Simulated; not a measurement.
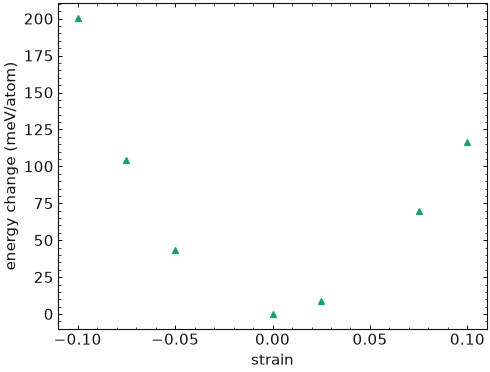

Plotted: energy change against strain for WSe₂, space group P6_3/mmc (No. 194).

Starting cell:
```xyz
6
Lattice="3.2790 0.0000 0.0000 -1.6395 2.8397 0.0000 0.0000 0.0000 12.7886" Properties=species:S:1:pos:R:3 pbc="T T T"
W     0.0000    1.8931    3.1972
W     1.6395    0.9466    9.5915
Se    0.0000    1.8931    7.9071
Se    1.6395    0.9466    1.5128
Se    0.0000    1.8931   11.2758
Se    1.6395    0.9466    4.8815
```

How it was computed, with an electronic-structure code: homogeneous strain of a crystal along one Voigt pattern with engineering shear, fractional coordinates fixed, by plane-wave density functional theory with PAW datasets, free energies less that of the undisturbed cell, pressure positive in compression; scalar-relativistic. Level: PBE with D3(BJ), no spin polarisation.

- wave cutoff: 420 eV
- k mesh: 12×12×2
- occupations: Gaussian
- smearing width: 0.05 eV
- k shift: (0, 0, 0) (mesh steps)
- start: relaxed
- strain pattern: (1, 0, 0, 0, 0, 0) (xx yy zz yz xz xy with engineering shear)

From this curve and the settings, what does the calculation give for the tensile stress summed over the strain pattern, pressure and gap on the k mesh at the same points?

The tensile stress summed over the strain pattern rises from −37.3 GPa at strain −0.100 to 16.5 GPa at 0.100, and changes sign near 0.000. The pressure falls from 19.3 GPa at strain −0.100 to −9.8 GPa at 0.100, and changes sign near 0.000. The gap on the k mesh stays open and runs from 0.450 eV at strain −0.100 to 0.857 eV at 0.100, with its largest value, 0.946 eV, at −0.050.

```json
{"strain": "-0.100", "tensile stress summed over the strain pattern (GPa)": "-37.3", "pressure (GPa)": "19.3", "gap on the k mesh (eV)": "0.450"}
{"strain": "-0.075", "tensile stress summed over the strain pattern (GPa)": "-25.0", "pressure (GPa)": "13.2", "gap on the k mesh (eV)": "0.894"}
{"strain": "-0.050", "tensile stress summed over the strain pattern (GPa)": "-15.0", "pressure (GPa)": "8.0", "gap on the k mesh (eV)": "0.946"}
{"strain": "0.000", "tensile stress summed over the strain pattern (GPa)": "0.0", "pressure (GPa)": "0.0", "gap on the k mesh (eV)": "0.895"}
{"strain": "0.025", "tensile stress summed over the strain pattern (GPa)": "5.5", "pressure (GPa)": "-3.1", "gap on the k mesh (eV)": "0.891"}
{"strain": "0.075", "tensile stress summed over the strain pattern (GPa)": "13.6", "pressure (GPa)": "-7.9", "gap on the k mesh (eV)": "0.913"}
{"strain": "0.100", "tensile stress summed over the strain pattern (GPa)": "16.5", "pressure (GPa)": "-9.8", "gap on the k mesh (eV)": "0.857"}
```

Time and hardware: 7 of the runs behind this (PBE+D3(BJ) single point; inputs of 6 atoms) needed 11 to 46 s of wall time each (median 30 s), on 1 to 2 threads of Arm Neoverse V1 or Intel Xeon at 2.7 GHz. Launch command of the longest: `dft run input.yaml --threads 1 --pin off --max-ram 2560MiB --backend cpu --events-out ev --progress --plain --runs-dir out`. The hosts were shared, and the program was a development build.
